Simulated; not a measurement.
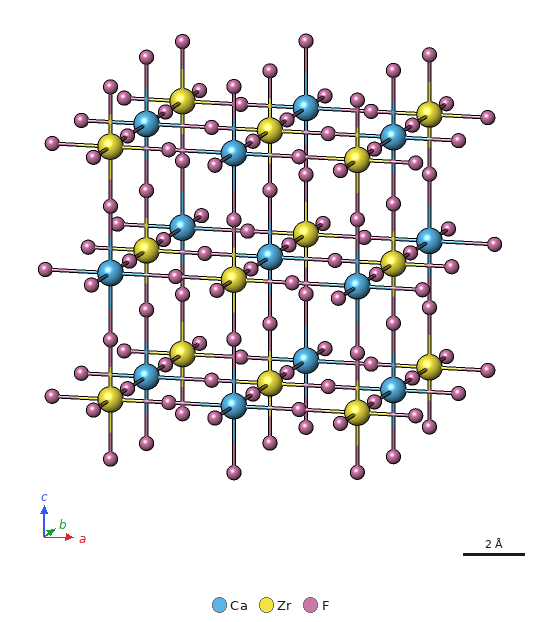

Figure 1. The structure (ball-and-stick view of the cell 4 times as large as that of the calculation, set on its symmetry axes, seen slightly off an axis; bonded neighbours outside the cell are drawn too).

CaZrF₆: band-structure calculation

CaZrF₆ (Fm-3m, 8 atoms in the cell), computed with DFT, r2SCAN, plane waves, PAW, no spin polarisation.

The structure derives from a Materials Project entry. The geometry comes from this level: r2SCAN.

What the program printed
```
scf.n_extra_bands = 6 over 32 filled bands (N_el = 64.0): the run solves 38 bands
Engine: dft, aarch64-unknown-linux-gnu
Pseudopotentials: kind: paw
Pseudopotential: Ca, paw, valence charge 10, recommended cutoff 500 eV (meta_gga), Ca.paw
Pseudopotential: Zr, paw, valence charge 12, recommended cutoff 500 eV (meta_gga), Zr.paw
Pseudopotential: F, paw, valence charge 7, recommended cutoff 500 eV (meta_gga), F.paw
Functional definition: r2SCAN
  parameter k0 = 0.174
  parameter k1 = 0.065
  parameter a1 = 4.9479
  exchange = r2scan_x(k0 = k0, k1 = k1, a1 = a1)
  correlation = r2scan_c
Crystal: 8 atoms, lattice volume = 155.294 Å³
Basis set: ecut = 500 eV, 3839 PW (Γ), exchange–correlation on 180×180×180 points (64 copies of the dense FFT grid, shifted against one another)
Bands: 38, of which v1, the nominal top of the filled ones, is band 32 counted from 1 (31 counted from 0)
Symmetry: 48 space group operations
Space group: Fm-3m (ITA 225), of the structure as read, at distance tolerance 5.4e-5 Å
k-points: 16 of 216
Non-local potential: Ca, projectors of the file, l = 0: 3, l = 1: 2, l = 2: 2
Non-local potential: Zr, projectors of the file, l = 0: 3, l = 1: 2, l = 2: 2, l = 3: 2
Non-local potential: F, projectors of the file, l = 0: 2, l = 1: 2, l = 2: 1
PAW form: soft (Blöchl's): semilocal exchange-correlation on the pseudo side does not see the compensation charge
PAW frozen core: Ca, regenerated for the run's functional (the file was generated under x = pbe(κ = 0.804, μ = 0.2195149727645171), c = pbe(β = 0.06672455060314922))
PAW frozen core: Zr, regenerated for the run's functional (the file was generated under x = pbe(κ = 0.804, μ = 0.2195149727645171), c = pbe(β = 0.06672455060314922))
PAW frozen core: F, regenerated for the run's functional (the file was generated under x = pbe(κ = 0.804, μ = 0.2195149727645171), c = pbe(β = 0.06672455060314922))
PAW one-centre angular grid: Ca, 302 points (default); XC on 160 Gauss nodes
PAW one-centre angular grid: Zr, 590 points (default); XC on 160 Gauss nodes
PAW one-centre angular grid: F, 302 points (default); XC on 160 Gauss nodes
Initial density: superposition of atomic densities (neutral atoms: chi_scale 0, normalization atom), corrected by the library's trained network
Initial wavefunctions: pseudopotential atomic-orbital guess
Functional: x = r2scan, c = r2scan; τ floored in thin density (d = 2e-4 eV/Å³)
SCF iter   1: F=—  HF=-10890.637016 eV  |F-HF|=—  |Δ(HF+E_count)|=         —  Δρ=1.07e-2  dr2=1.95e-1  dr2_τ=2.56e-1  ethr=1.77e-3  ⟨swp⟩=4.9  Hψ=2137  notcnv=0  defer=45
preconditioner: auto → Resta (q_TF=auto, 2.354 Å⁻¹)  ε∞=2.6  [insulator: Δε(μ)=8.148 eV  Ē_g=18.430 eV  n_scr=26 (ndim 8)  ℏωp=23.1 eV  f_vac=0.337  ε∞_Penn≈2.6]
SCF iter   2: F=—  HF=-10890.733841 eV  |F-HF|=—  |Δ(HF+E_count)|=   9.68e-2  Δρ=4.90e-3  dr2=1.07e-2  dr2_τ=6.21e-3  ethr=3.05e-4  ⟨swp⟩=3.0  Hψ=1422  notcnv=0  defer=53
SCF iter   3: F=—  HF=-10890.733877 eV  |F-HF|=—  |Δ(HF+E_count)|=   3.66e-5  Δρ=1.90e-3  dr2=2.81e-3  dr2_τ=4.83e-4  ethr=1.67e-5  ⟨swp⟩=2.0  Hψ=1131  notcnv=0  defer=57
SCF iter   4: F=—  HF=-10890.733659 eV  |F-HF|=—  |Δ(HF+E_count)|=   2.19e-4  Δρ=2.64e-4  dr2=7.17e-5  dr2_τ=1.22e-5  ethr=4.40e-6  ⟨swp⟩=2.4  Hψ=964  notcnv=0  defer=57
SCF iter   5: F=—  HF=-10890.733835 eV  |F-HF|=—  |Δ(HF+E_count)|=   1.76e-4  Δρ=3.79e-5  dr2=2.92e-6  dr2_τ=3.17e-7  ethr=1.12e-7  ⟨swp⟩=2.0  Hψ=980  notcnv=0  defer=47
SCF iter   6: F=—  HF=-10890.733843 eV  |F-HF|=—  |Δ(HF+E_count)|=   8.00e-6  Δρ=1.18e-5  dr2=2.35e-7  dr2_τ=2.06e-8  ethr=4.55e-9  ⟨swp⟩=2.0  Hψ=868  notcnv=0  defer=48
SCF iter   7: F=-10890.733844 eV  HF=-10890.733844 eV  |F-HF|=6.05e-8  |Δ(HF+E_count)|=   8.94e-7  Δρ=1.64e-6  dr2=9.00e-9  dr2_τ=4.73e-10  ethr=1.56e-10  ⟨swp⟩=12.4  Hψ=3066  notcnv=0
SCF 1 converged in 7 iterations: F = -10890.733844 eV  dr2 = 9.00e-9
  greatest PAW one-centre occupation: 0.995 electrons in one spin orbital (limit 2), on the Ca atom at site 0 (counted from 0), in its partial waves of l = 0
NSCF: frozen V_eff on 7 k-points
SCF converged after 7 iterations
Free energy (F): -10890.733844 eV
Harris-Foulkes:  -10890.733844 eV  (|F-HF|=6.05e-8)
Internal energy: -10890.733844 eV  (E = F + TS)
E sigma→0 (E₀):  -10890.733844 eV
Fermi energy:    -1.679375 eV
--- Per-component energies (eV) ---
  E_band       = -811.405572
  E_kinetic    = 1860.083219
  E_local      = -6874.302590  (includes V_loc(G=0)·N_el)
  E_nonlocal   = 573.082118
  E_hartree    = 2607.349625
  E_xc         = -769.657953
  E_vxc        = -1106.310123  (∫ρ·V_xc dr)
  E_paw        = -5051.075866  (= ΣΔE_a)
  E_vpaw       = -555.750984  (= ΣTr[D̂ρ^β])
  E_aug_tail   = 0.006100  (compensation charges beyond the density's cutoff)
  E_vtau       = 77.091686  (kinetic-family band-sum trace: ∫τ·v_τ [+ j·A + Jᵃ·Aᵃ] dr)
  E_ewald      = -3235.644741
  E_core_change = -0.573756  (= ΣΔE_core)
  E_smearing   = -0.000000  (= −TS)
  E_closure    = -0.000000  (closes the sum)
  Σ components = -10890.733844   (vs F -10890.733844, Δ=0.00e0)
--- Forces (eV/Å), atoms counted from 1 ---
  atom   1  Ca     0.00000000    -0.00000000     0.00000000
  atom   2  Zr    -0.00000000     0.00000000    -0.00000000
  atom   3  F      0.00006828    -0.00000000     0.00000000
  atom   4  F     -0.00006828     0.00000000     0.00000000
  atom   5  F      0.00000000     0.00006828     0.00000000
  atom   6  F     -0.00000000    -0.00006828     0.00000000
  atom   7  F     -0.00000000     0.00000000     0.00006828
  atom   8  F     -0.00000000     0.00000000    -0.00006828
  max |Σ_I F_I| component: 1.24e-18 eV/Å
--- Stress (GPa, compression-positive) ---
        0.014911      -0.000000       0.000000
        0.000000       0.014911      -0.000000
       -0.000000      -0.000000       0.014911
  P = ⅓ Tr σ = 0.0149 GPa (0.149 kbar)
--- Band table (eV; the first three rows and the last of 16) ---
  k-point 0: bands = ["-48.9090", "-38.3749", "-26.8534", "-26.8534", "-26.8534", "-22.4962", "-22.4644", "-22.4644", "-21.6924", "-21.6924", "-21.6924", "-18.2903", "-18.2903", "-18.2903", "-4.4455", "-4.4455", "-4.0425", "-3.5858", "-3.5858", "-3.5858", "-2.7624", "-2.7624", "-2.7624", "-2.1698", "-2.1698", "-2.1698", "-2.1689", "-2.1689", "-2.1689", "-1.6794", "-1.6794", "-1.6794", "6.0223", "6.0223", "6.0223", "6.6582", "9.1277", "9.1277"]
  k-point 1: bands = ["-48.9090", "-38.3749", "-26.8529", "-26.8523", "-26.8523", "-22.5276", "-22.5071", "-22.5071", "-21.6490", "-21.6372", "-21.6372", "-18.3073", "-18.3073", "-18.3065", "-4.3797", "-4.3797", "-3.9567", "-3.5462", "-3.5301", "-3.5301", "-2.8178", "-2.7827", "-2.7827", "-2.2853", "-2.2592", "-2.2592", "-2.1843", "-2.1843", "-2.1449", "-1.7192", "-1.7192", "-1.7068", "6.0665", "6.0759", "6.0759", "6.9079", "9.1690", "9.2592"]
  k-point 2: bands = ["-48.9090", "-38.3749", "-26.8518", "-26.8500", "-26.8500", "-22.5830", "-22.5799", "-22.5799", "-21.5691", "-21.5387", "-21.5387", "-18.3418", "-18.3418", "-18.3392", "-4.2289", "-4.2289", "-3.7429", "-3.4359", "-3.3914", "-3.3914", "-2.9617", "-2.8623", "-2.8623", "-2.5553", "-2.4640", "-2.4640", "-2.1766", "-2.1766", "-2.0823", "-1.8172", "-1.8172", "-1.7741", "6.1556", "6.1863", "6.1863", "7.5987", "8.9750", "9.1903"]
  k-point 15: bands = ["-48.9090", "-38.3749", "-26.8550", "-26.8545", "-26.8508", "-22.5809", "-22.4846", "-22.4569", "-21.6946", "-21.6940", "-21.5488", "-18.3409", "-18.2904", "-18.2903", "-4.5610", "-4.3312", "-3.8052", "-3.5116", "-3.2644", "-3.1054", "-2.8556", "-2.6176", "-2.5842", "-2.4680", "-2.4162", "-2.3805", "-2.2977", "-2.2579", "-2.2197", "-2.1463", "-1.9503", "-1.7529", "6.1352", "6.2562", "6.2905", "8.9069", "8.9117", "9.0523"]
```

File bands.tsv
```
# k_distance	band_0	band_1	band_2	band_3	band_4	band_5	band_6	band_7	band_8	band_9	band_10	band_11	band_12	band_13	band_14	band_15	band_16	band_17	band_18	band_19	band_20	band_21	band_22	band_23	band_24	band_25	band_26	band_27	band_28	band_29	band_30	band_31	band_32	band_33	band_34	band_35	band_36	band_37
# fermi_ev = -1.679375
# lock_threshold_ev = 1e-6
# [0, 0, 0] at k_distance = 0.000000
# [0.5, 0, 0.5] at k_distance = 0.736391
# [0.625, 0.25, 0.625] at k_distance = 0.996745
# [0.375, 0.375, 0.75] at k_distance = 1.447691
# [0.5, 0.5, 0.5] at k_distance = 1.898636
# [0.5, 0.25, 0.75] at k_distance = 2.419343
# [-0.020833, -0.020833, 0] at k_distance = 3.243225
# levels_relative_to = fermi_ev
# free_energy_ev = -10890.733844
# largest_residual_norms_ev = 3.224e-4 9.374e-4 2.168e-4 2.288e-4 2.363e-4 3.969e-4 3.629e-4 3.556e-4 4.488e-4 4.614e-4 4.840e-4 3.004e-4 2.529e-4 3.372e-4 1.380e-3 1.835e-3 1.426e-3 9.193e-4 9.927e-4 8.965e-4 1.245e-3 1.405e-3 1.685e-3 1.472e-3 1.158e-3 1.425e-3 1.304e-3 1.245e-3 1.302e-3 1.399e-3 1.519e-3 9.866e-4 4.667e-4 8.499e-4 1.063e-3 1.136e-3 1.870e-3 1.171e-3
0.000000	-47.229596	-36.695498	-25.174000	-25.174000	-25.174000	-20.816836	-20.785017	-20.785017	-20.013061	-20.013061	-20.013061	-16.610974	-16.610974	-16.610974	-2.766141	-2.766141	-2.363171	-1.906396	-1.906396	-1.906396	-1.083065	-1.083065	-1.083065	-0.490407	-0.490407	-0.490407	-0.489505	-0.489505	-0.489505	0.000000	0.000000	0.000000	7.701645	7.701645	7.701645	8.337574	10.807047	10.807047
0.736391	-47.229617	-36.695526	-25.175856	-25.174921	-25.174921	-20.817401	-20.782813	-20.775888	-20.015600	-20.014340	-20.014340	-16.610991	-16.610966	-16.610966	-2.911661	-2.770233	-2.230302	-1.936738	-1.426074	-1.426074	-0.951128	-0.951128	-0.912500	-0.816939	-0.726666	-0.726666	-0.566866	-0.478117	-0.478117	-0.466923	-0.466923	-0.003247	7.730299	7.969763	7.969763	10.561322	10.586043	10.603265
0.996745	-47.229594	-36.695518	-25.175571	-25.173110	-25.172323	-20.873733	-20.864694	-20.788975	-20.015210	-19.921833	-19.907520	-16.645041	-16.643950	-16.610984	-2.838812	-2.632096	-2.128286	-1.820801	-1.546329	-1.494448	-1.106675	-1.054585	-0.919439	-0.766004	-0.744635	-0.715210	-0.655389	-0.649170	-0.481847	-0.370281	-0.304935	-0.075395	7.821816	7.945153	7.957370	10.524602	10.601671	10.836494
1.447691	-47.229594	-36.695518	-25.175571	-25.173110	-25.172323	-20.873733	-20.864694	-20.788975	-20.015210	-19.921833	-19.907520	-16.645041	-16.643950	-16.610984	-2.838812	-2.632096	-2.128286	-1.820801	-1.546329	-1.494448	-1.106675	-1.054585	-0.919439	-0.766004	-0.744635	-0.715209	-0.655389	-0.649170	-0.481847	-0.370281	-0.304935	-0.075395	7.821816	7.945153	7.957370	10.524602	10.601671	10.836494
1.898636	-47.229582	-36.695542	-25.171906	-25.169529	-25.169529	-20.932465	-20.932465	-20.928468	-19.852341	-19.814208	-19.814208	-16.679973	-16.679973	-16.676508	-2.459977	-2.459977	-1.918737	-1.637173	-1.615935	-1.615935	-1.420487	-1.248393	-1.248393	-1.045595	-0.911450	-0.911450	-0.464068	-0.464068	-0.357895	-0.206381	-0.206381	-0.142216	7.880608	7.922779	7.922779	10.198025	10.222718	10.832663
2.419343	-47.229606	-36.695534	-25.175389	-25.175389	-25.170325	-20.931171	-20.805820	-20.777605	-20.014959	-20.014959	-19.826648	-16.678799	-16.610981	-16.610981	-2.877566	-2.610437	-2.054590	-1.716616	-1.716616	-1.426043	-1.291585	-0.922378	-0.922378	-0.755228	-0.755228	-0.685298	-0.611269	-0.591672	-0.591672	-0.466980	-0.159204	-0.159204	7.883447	7.883447	7.969871	10.583497	10.583497	10.778317
3.243225	-47.229599	-36.695502	-25.174005	-25.174005	-25.173936	-20.817640	-20.787042	-20.785011	-20.013073	-20.013073	-20.009407	-16.612106	-16.610975	-16.610975	-2.766161	-2.763255	-2.361307	-1.906527	-1.904717	-1.904717	-1.085600	-1.082748	-1.082748	-0.493598	-0.491423	-0.491423	-0.490744	-0.489734	-0.489734	-0.001160	-0.001160	-0.000018	7.701767	7.703293	7.703293	8.342869	10.807445	10.813436
```

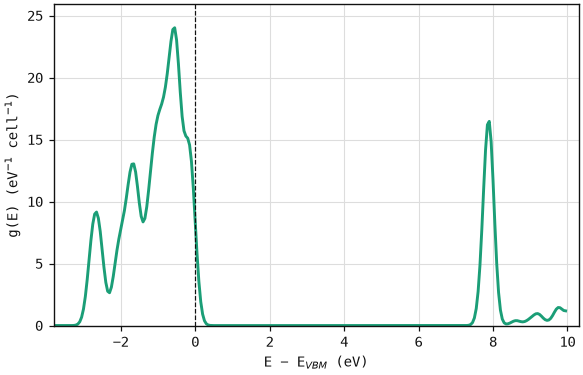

Figure 2. Density of states (the curve is built from the levels of the k mesh with Gaussians 0.3 eV wide, which also blur the band edges), with energies from the valence-band top. There is a gap of 7.70 eV on the k-point mesh. Small ripples come from the finite k-point mesh.

This output came from the following input.

Input
```yaml
crystal:
  lattice:
    - [0.0, 4.2662005239, 4.2662005239]
    - [4.2662005239, 0.0, 4.2662005239]
    - [4.2662005239, 4.2662005239, 0.0]
  atoms:
    - { symbol: Ca, position: [0.5, 0.5, 0.5] }
    - { symbol: Zr, position: [0.0, 0.0, 0.0] }
    - { symbol: F, position: [0.7638881683, 0.2361118317, 0.2361118317] }
    - { symbol: F, position: [0.2361118317, 0.7638881683, 0.7638881683] }
    - { symbol: F, position: [0.2361118317, 0.7638881683, 0.2361118317] }
    - { symbol: F, position: [0.7638881683, 0.2361118317, 0.7638881683] }
    - { symbol: F, position: [0.2361118317, 0.2361118317, 0.7638881683] }
    - { symbol: F, position: [0.7638881683, 0.7638881683, 0.2361118317] }
kpoints:
  mp_grid: { grid: [6, 6, 6] }
  band_path:
    path:
      - [0.0, 0.0, 0.0]
      - [0.5, 0.0, 0.5]
      - [0.625, 0.25, 0.625]
      - [0.375, 0.375, 0.75]
      - [0.5, 0.5, 0.5]
      - [0.5, 0.25, 0.75]
      - [-0.020833, -0.020833, 0.0]
    npoints: 1
hamiltonian:
  xc: r2scan
scf:
  occupations: { method: fixed }
  n_extra_bands: 6
output:
  forces: true
  stress: true
  eigenvalues: true
```

Run as:
```bash
dft run input.yaml --threads 4 --pin off --max-ram 5529MiB --backend cpu --events-out ev --progress --plain --runs-dir out
```

Key numbers

| quantity | value |
| --- | --- |
| outcome | converged |
| space group (tolerance 0.01 Å) | Fm-3m (225) |
| electrons treated | 64 |
| free energy | −10890.7338 eV |
| Fermi energy | −1.679 eV |
| gap on the k-point mesh | 7.70 eV |
| pressure | 0.01 GPa |
| largest force (length of the vector) | under 0.001 eV/Å |
| hardware | 4 threads of Arm Neoverse N1, 98 GiB of memory available, shared host |
| wall time | 7.8 s (CPU time 29 s) |
| peak memory | 0.91 GiB |
